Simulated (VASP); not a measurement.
System: HfO$_{2}$, space group P4_2/nmc (No. 137), 6 atoms in the cell. The cell is scaled at fixed shape and fractional positions. At 10.92 Å³/atom, a = 3.560 Å, c = 5.168 Å (tetragonal axes). Level of theory: r2SCAN, VASP PAW PBE potentials, release 64 (Hf_pv, O), no spin polarisation, no spin-orbit coupling, 8×8×4 k mesh, 520 eV cutoff; code VASP 6.6.1.

At 10.92 Å³/atom the direct gaps are 5.38 eV (Γ), 5.79 eV (X), 5.96 eV (Z) and 6.56 eV (A).

How does each gap move from 10.48 Å³/atom to 11.35 Å³/atom?

Answer. Γ falls by 0.35 eV, X falls by 0.33 eV, Z falls by 0.40 eV and A falls by 0.47 eV. Straight lines against ln V have slopes of −4.4 eV at Γ, −4.0 eV at X, −5.0 eV at Z and −5.9 eV at A.

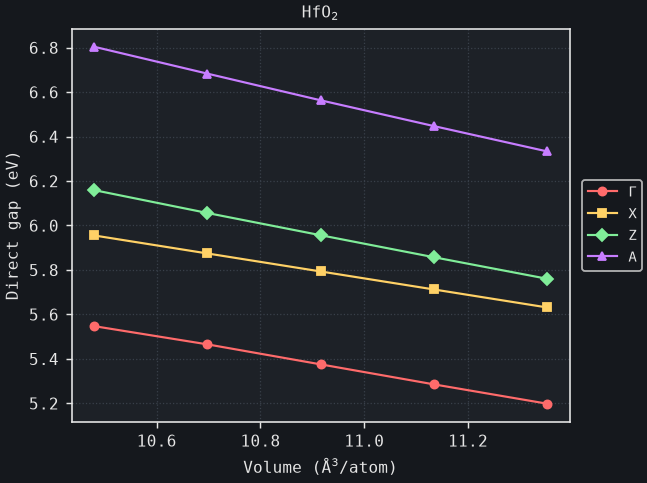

Direct gap at each named k point.

| volume | Γ (eV) | X (eV) | Z (eV) | A (eV) |
| --- | --- | --- | --- | --- |
| 10.48 Å³/atom | 5.55 | 5.96 | 6.16 | 6.80 |
| 10.70 Å³/atom | 5.46 | 5.87 | 6.06 | 6.68 |
| 10.92 Å³/atom | 5.38 | 5.79 | 5.96 | 6.56 |
| 11.13 Å³/atom | 5.29 | 5.71 | 5.86 | 6.45 |
| 11.35 Å³/atom | 5.20 | 5.63 | 5.76 | 6.33 |

The smallest gap over all k points computed is 5.44, 5.38, 5.29, 5.21 and 5.12 eV in turn; it lies up to 0.10 eV under the lowest value plotted. The PAW data sets were made with another functional. Spin-orbit coupling is left out, which matters for Hf. LDA, GGA and most meta-GGA functionals understate gaps. The usual form of HfO2 is monoclinic.

Timing: 5 timed runs behind this (r2SCAN equation of state; inputs of 6 atoms) needed 72 to 76 s of wall time each (median 75 s), on 2 MPI ranks of Intel Xeon 6975P-C (Granite Rapids). Launch command: `mpirun -np 2 vasp_std > vasp.out`. The hosts were shared with other jobs.
